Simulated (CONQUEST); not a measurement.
# Density-of-states run of NbC

NbC (Immm, 4 atoms in the cell), computed with Kohn-Sham DFT of a periodic cell, PW91, PseudoDojo NC LDA, no spin polarisation (CONQUEST 1.3).

The structure derives from an entry of the Crystallography Open Database. It belongs to a series of runs on one base structure; here: edges of the box strained at random at fixed volume.

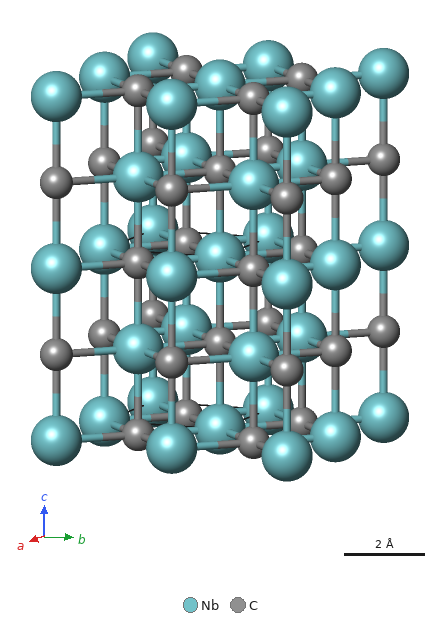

**Figure 1.** The structure (ball-and-stick view of the cell of the calculation, repeated 2 × 2 × 2, seen slightly off an axis). Near neighbours in the crystal (not all of them lie inside the picture): Nb has 6 C at 2.20 to 2.25 Å; C has 6 Nb at 2.20 to 2.25 Å.

Input
```
IO.Title NbC
IO.Coordinates coords.dat
IO.FractionalAtomicCoords T
IO.Iprint 2
IO.Iprint_init 1
General.NumberOfSpecies 2
General.PseudopotentialType hamann
General.FunctionalType -109134
General.DifferentFunctional T
AtomMove.TypeOfRun static
AtomMove.FullStress T
Grid.GridCutoff 80
DM.SolutionMethod diagon
Diag.MPMesh T
Diag.GammaCentred T
Diag.MPMeshX 6
Diag.MPMeshY 6
Diag.MPMeshZ 5
Diag.kT 0.00183747
minE.SCTolerance 1e-6
SC.MaxIters 100
IO.AtomChargeOutput T
IO.writeDOS T
IO.write_proj_DOS T
IO.DumpChargeDensity T
IO.DumpTotPot T
%block ChemicalSpeciesLabel
1 92.910 Nb
2 12.010 C
%endblock
```

Run on 1 thread of Intel Xeon @ 2.90GHz (Ice Lake), 64 GiB of memory available, shared host.

Command:
```bash
Conquest, then PostProcessCQ with the Process lines added to Conquest_input
```

What the program printed
```
Simulation cell dimensions:     6.0687 a0 x     5.9587 a0 x     8.3287 a0

      Atomic coordinates (a0)
         Atom         X         Y         Z  Species
            1    0.0000    0.0000    0.0000        1
            2    3.0344    2.9794    4.1644        1
            3    0.0000    0.0000    4.1644        2
            4    3.0344    2.9794    0.0000        2

         Monkhorst-Pack mesh:   6 x   6 x   5 gamma-centred
        This calculation includes non-local pseudopotentials,
         with a maximum core radius of      8.20847943

    Job title: NbC
    Job to be run: static calculation

    Ground state search:
      Support functions represented with PAO basis
      1:1 PAO to SF mapping
      Non-spin-polarised electrons
      Solving for the K matrix using diagonalisation
      Using Fermi-Dirac smearing

    Integration grid size:     32 x   24 x   36

    Integration grid spacing:  0.190 a0 x 0.248 a0 x 0.231 a0

    Number of species:  2
    --------------------------------------------------------
    |   #  mass (au)  Charge (e)  SF Rad (a0)  NSF  Label  |
    --------------------------------------------------------
    |   1     92.910      13.000        8.690   10  Nb     |
    |   2     12.010       4.000        6.704    4  C      |
    --------------------------------------------------------
          SCF tolerance:                 0.00000100
          SCF iterations:               100

    LibXC version:  6. 2. 2
    Using the GGA functional Perdew & Wang 91
    Using the GGA functional Perdew & Wang 91

           radial cut-off to be used is taken to be max PAO cut-off radius for this species:    8.208479

           greatest ang. mom. for making density from PAOs:  2

           radial cut-off to be used is taken to be max PAO cut-off radius for this species:    6.247137

           greatest ang. mom. for making density from PAOs:  1
    Minimum blocs/proc is      432. Maximum blocs/proc is      432
    set_atom_dens: In set_atomic_density, electrons :      34.000000000000
 matrix_size & matrix_size_padH =           28          28

    Screened ion int: energy:     -98.961365317909 Ha

    new_SC_potl: Starting.  Tolerance:  0.10000E-05

    PulayMixSC: Starting Pulay mixing, A_up =  0.500 A_dn =  0.500
    PulayMixSC: Spin non-polarised calculation.
          Harris-Foulkes Energy            :      -137.447637288746790 Ha
          GroundState Energy (E-(1/2)TS)   :      -137.447821571237625 Ha
          Free Energy (E-TS)               :      -137.448005853728489 Ha
          DFT Total Energy                 :      -136.494273513679474 Ha
          Total number of electrons        :        34.000000000000512
    PulayMixSC: Pulay iteration     1 residual:              0.11866E-01
          Harris-Foulkes Energy            :      -137.283614771097376 Ha
          GroundState Energy (E-(1/2)TS)   :      -137.283935598910091 Ha
          Free Energy (E-TS)               :      -137.284256426722777 Ha
          DFT Total Energy                 :      -136.706739986810817 Ha
          Total number of electrons        :        33.999984231441616
    PulayMixSC: Pulay iteration     2 residual:              0.95197E-02
          Harris-Foulkes Energy            :      -137.143084706175500 Ha
          GroundState Energy (E-(1/2)TS)   :      -137.143281827680283 Ha
          Free Energy (E-TS)               :      -137.143478949185067 Ha
          DFT Total Energy                 :      -137.135898976968861 Ha
          Total number of electrons        :        33.999984022940076
    PulayMixSC: Pulay iteration     3 residual:              0.11275E-02
          Harris-Foulkes Energy            :      -137.140735863337625 Ha
          GroundState Energy (E-(1/2)TS)   :      -137.140951853871542 Ha
          Free Energy (E-TS)               :      -137.141167844405459 Ha
          DFT Total Energy                 :      -137.140091409406466 Ha
          Total number of electrons        :        33.999979830715326
    PulayMixSC: Pulay iteration     4 residual:              0.49940E-03
          Harris-Foulkes Energy            :      -137.140439213306109 Ha
          GroundState Energy (E-(1/2)TS)   :      -137.140656451042588 Ha
          Free Energy (E-TS)               :      -137.140873688779067 Ha
          DFT Total Energy                 :      -137.140387981829520 Ha
          Total number of electrons        :        33.999975175798667
    PulayMixSC: Pulay iteration     5 residual:              0.86655E-04
          Harris-Foulkes Energy            :      -137.140422778211303 Ha
          GroundState Energy (E-(1/2)TS)   :      -137.140640451853017 Ha
          Free Energy (E-TS)               :      -137.140858125494731 Ha
          DFT Total Energy                 :      -137.140418187223901 Ha
          Total number of electrons        :        33.999975641672059
    PulayMixSC: Pulay iteration     6 residual:              0.26260E-04
          Harris-Foulkes Energy            :      -137.140420522063977 Ha
          GroundState Energy (E-(1/2)TS)   :      -137.140638407558185 Ha
          Free Energy (E-TS)               :      -137.140856293052394 Ha
          DFT Total Energy                 :      -137.140420520199598 Ha
          Total number of electrons        :        33.999975698372509
    PulayMixSC: Pulay iteration     7 residual:              0.71838E-06
    PulayMixSC: Reached SCF tolerance of  0.71838E-06 after      7 iterations
      | Number of electrons      =        33.999976
      |* band energy as 2Tr[K.H] =       -33.373367833835573 Ha
      |  screened ion-ion energy =       -98.961365317909042 Ha
      |  Ha correction           =         1.355657150905923 Ha
      |  XC correction           =        -6.161319035444696 Ha
      | GS Energy as E-(1/2)TS   =      -137.140638407558185 Ha
      | Free Energy as E-TS      =      -137.140856293052394 Ha
      |* Harris-Foulkes energy   =      -137.140420522063977 Ha
      |* DFT total energy        =      -137.140420520199598 Ha
      |  estimated accuracy      =        -0.000000001864379 Ha
    get_E_and_F: Change in energy during last step of electronic optimisation:  0.22561E-05

    BIBLIOGRAPHY: Please consider citing the following references in the conquest.bib file

    CONQUEST:         Bowler2002pt, Miyazaki2004, Nakata2020
    Basis:            Bowler2019
    DM:               Bowler:2006xr
    Pseudopotentials: Hamann2013, Bowler2019
    XC references from LibXC:
      J. P. Perdew. In P. Ziesche and H. Eschrig, editors, Proceedings of the 75. WE-Heraeus-Seminar and 21st Annual Internati
      J. P. Perdew, J. A. Chevary, S. H. Vosko, K. A. Jackson, M. R. Pederson, D. J. Singh, and C. Fiolhais.,  Phys. Rev. B 46
      J. P. Perdew. In P. Ziesche and H. Eschrig, editors, Proceedings of the 75. WE-Heraeus-Seminar and 21st Annual Internati
      J. P. Perdew, J. A. Chevary, S. H. Vosko, K. A. Jackson, M. R. Pederson, D. J. Singh, and C. Fiolhais.,  Phys. Rev. B 46

    Warnings written to file Conquest_warnings; please check
```

File coords.dat
```
    6.0687042711     0.0000000000     0.0000000000
    0.0000000000     5.9587165415     0.0000000000
    0.0000000000     0.0000000000     8.3287184504
4
  0.0000000000   0.0000000000   0.0000000000 1 T T T
  0.5000000000   0.5000000000   0.5000000000 1 T T T
  0.0000000000   0.0000000000   0.5000000000 2 T T T
  0.5000000000   0.5000000000   0.0000000000 2 T T T
```

File PostProcessCQ.log
```
CONQUEST charge density conversion and STM image simulation

D. R. Bowler (UCL) and A. Nakata (NIMS)

  Creating projected density of states (pDOS); also generating DOS

  Calculating density of states (DOS)
    Reading k-points from eigenvalues file, not setting from input file
    Fermi level:     -0.20388 Ha   (=    -5.548 eV)
  Reading bands between   -0.100E+13Ha and    0.100E+13Ha
  Bands     1 to    28 were written out by CONQUEST
  DOS lower limit set by user:     -0.80390 Ha
  DOS upper limit set by user:      0.19610 Ha
  Sigma set by user:     0.005000 Ha
  Dividing DOS into   401 bins of width     0.002600 Ha
 iDOS_low is    8.0000000143999745
  DOS between      -0.824 Ha and Ef integrates to       18.000 electrons
  DOS between      -0.824 Ha and       0.216 Ha integrates to       36.436 electrons

  Calculating projected density of states (DOS)
    Resolving in l
    Producing pDOS for all atoms in cell
  Opening block file: hilbert_make_blk.dat
  Original run on        1 processors
  Results of integrating pDOS between      -0.824 and       0.216 Ha (electrons per atom).
       Atom       Total        l=0        l=1        l=2
          1       4.336      0.344      0.084      3.909
          2       4.336      0.344      0.084      3.909
          3       4.664      1.450      3.214      0.000
          4       4.664      1.450      3.214      0.000
  Integrated pDOS:      18.000 electrons
```

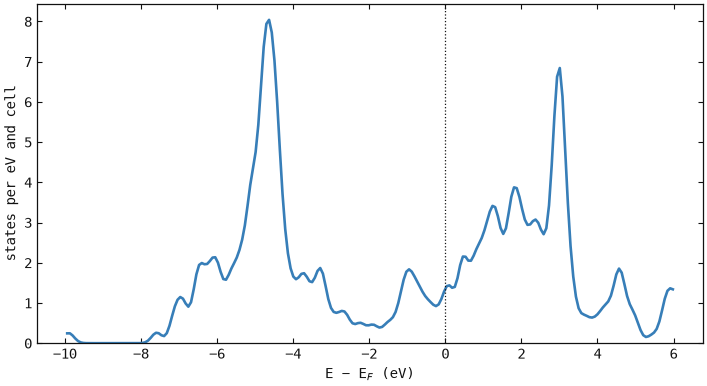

**Figure 2.** Density of states from the levels on the mesh of the run, whose fine structure reflects that mesh, with energies from the Fermi level of the run. At the top of the window the curve may fall because the computed bands end.

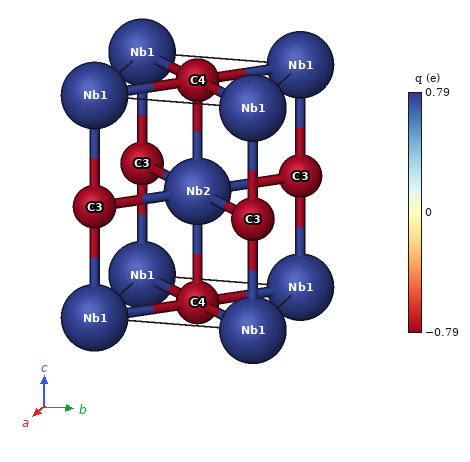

**Figure 3.** Mulliken charges, as the colour of each atom (ball-and-stick view of the cell of the calculation, seen slightly off an axis; atoms are numbered from 1 in the order of the input). By element: Nb +0.75 and C −0.75 e.

Results in brief

| quantity | value |
| --- | --- |
| outcome | converged |
| space group (tolerance 0.01 Å) | Immm (71) |
| electrons treated | 34 |
| free energy | −3731.7928 eV |
| Fermi energy of the self-consistent step | −5.548 eV |
| gap on the k-point mesh | none (metallic) |
| wall time | 21 s |
| peak memory | 0.22 GiB |

Further notes kept with the run: read_and_write: Functional in input file differs to pseudopotential but proceeding: -109134 -1012. Points of doubt noted for this run: potential of other functional; small atomic basis.
